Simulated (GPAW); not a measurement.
This input was run:

run.py:
```python
import numpy as np
from ase.dft.bandgap import bandgap
from ase.io import read, write
from ase.units import GPa
from gpaw import GPAW, PW
from gpaw.spinorbit import soc_eigenstates

atoms = read('KNbO3.cif')
atoms.set_initial_magnetic_moments([0.5, 0.0, 0.0, 0.0, 0.0])

calc = GPAW(mode=PW(800),
            xc='RPBE',
            kpts={'size': (4, 4, 4), 'gamma': True},
            occupations={'name': 'fermi-dirac', 'width': 0.05},
            nbands=36,
            convergence={'density': 1e-05, 'energy': 1e-05},
            maxiter=150,
            txt='gpaw.txt')
atoms.calc = calc
energy = atoms.get_potential_energy()
forces = atoms.get_forces()
stress = atoms.get_stress()
calc.write('gs.gpw')
write('result.traj', atoms)
print(f'Energy: {energy:.6f} eV')
print('Forces (eV/A):')
print(forces.round(4))
print('Stress (GPa):', (stress / GPa).round(3))
print('Moments:', calc.get_magnetic_moments().round(3))
print('Fermi level:', round(calc.get_fermi_level(), 4), 'eV')
print(f'Gap: {bandgap(calc)[0]:.4f} eV, direct: {bandgap(calc, direct=True)[0]:.4f} eV')

path = atoms.cell.bandpath('GXMGZRAZ,XR,MA', npoints=80, eps=1e-4)
bs_calc = calc.fixed_density(kpts=path, symmetry='off', nbands=53,
                             convergence={'bands': 'CBM+6.0', 'eigenstates': 1e-6}, txt='bands.txt')
bs = bs_calc.band_structure()
bs.write('bs.json')
print(f'Gap on the path: {bandgap(bs_calc)[0]:.4f} eV')

soc = soc_eigenstates(bs_calc, theta=0, phi=0)
np.savetxt('soc_bands.dat', soc.eigenvalues(), fmt='%.4f')
mesh = soc_eigenstates('gs.gpw', theta=0, phi=0)
np.savetxt('soc_mesh.dat', mesh.eigenvalues(), fmt='%.4f')
print('Fermi level with spin-orbit coupling:', round(mesh.fermi_level, 4), 'eV')
```

KNbO3.cif:
```cif
data_KNbO3
_cell_length_a 3.99600000
_cell_length_b 3.99600000
_cell_length_c 4.06300000
_cell_angle_alpha 90.00000000
_cell_angle_beta 90.00000000
_cell_angle_gamma 90.00000000
_space_group_name_H-M_alt 'P4mm'
_space_group_name_Hall 'P 4 -2'
_space_group_IT_number 99
loop_
_space_group_symop_operation_xyz
'x,y,z'
'-y,x,z'
'-x,-y,z'
'y,-x,z'
'-x,y,z'
'y,x,z'
'x,-y,z'
'-y,-x,z'
loop_
_atom_site_label
_atom_site_type_symbol
_atom_site_symmetry_multiplicity
_atom_site_Wyckoff_symbol
_atom_site_fract_x
_atom_site_fract_y
_atom_site_fract_z
_atom_site_occupancy
Nb1 Nb 1 b 0.5000000000 0.5000000000 0.5000000000 1
K1 K 1 a 0.0000000000 0.0000000000 0.0180000000 1
O1 O 2 c 0.0000000000 0.5000000000 0.5400000000 1
O2 O 1 b 0.5000000000 0.5000000000 0.0440000000 1
```

System: KNbO3, space group P4mm, 5 atoms in the cell.

Level of theory: RPBE, the program's PAW data sets (release 1.2.1) made for this functional, collinear spin, ferromagnetic start that ends with little or no moment, spin-orbit coupling, 4×4×4 k mesh, 800 eV cutoff, Fermi-Dirac smearing of 0.05 eV; code GPAW.

Predict the main features of the band structure. The path is Γ–X–M–Γ–Z–R–A–Z|X–R|M–A.

A semiconductor. The gap along this path is 1.59 eV and indirect, from the valence-band top at A to the conduction-band bottom at Γ; the smallest direct gap is 2.40 eV, at Γ. At M the top valence band lies only 0.03 eV lower. The top valence band spans 1.3 eV and the lowest conduction band 3.6 eV. The direct gaps are 2.40 eV at Γ, 5.16 eV at A and 4.38 eV at R.

The k mesh is coarse. Spin-orbit coupling was added after a scalar SCF, so levels and gaps hold it while energy, forces, pressure and moments don't. This program's spin-orbit splittings come out too wide for heavy elements. LDA, GGA and most meta-GGA functionals understate gaps. The cell is at 7 GPa in this functional. Most measured crystals of this composition in the Crystallography Open Database have another space group (No. 38).

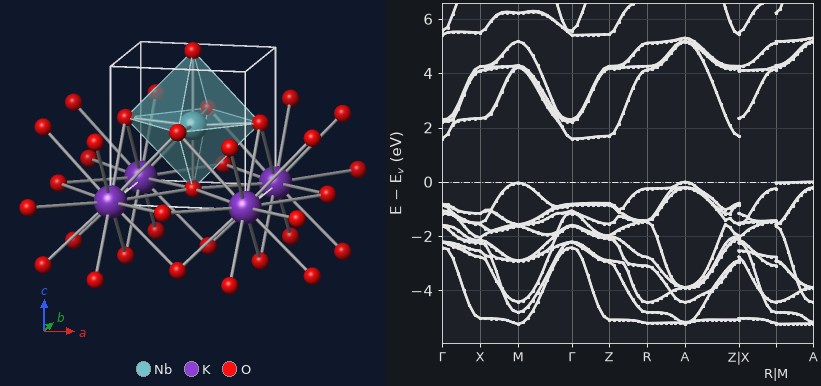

Band structure, beside the structure. Energies are counted from the top of the valence band.

Run time: the RPBE band structure behind this (5 atoms in its input) took 5.6 min of wall time on one thread of Arm Neoverse V1. The host was shared with other jobs.
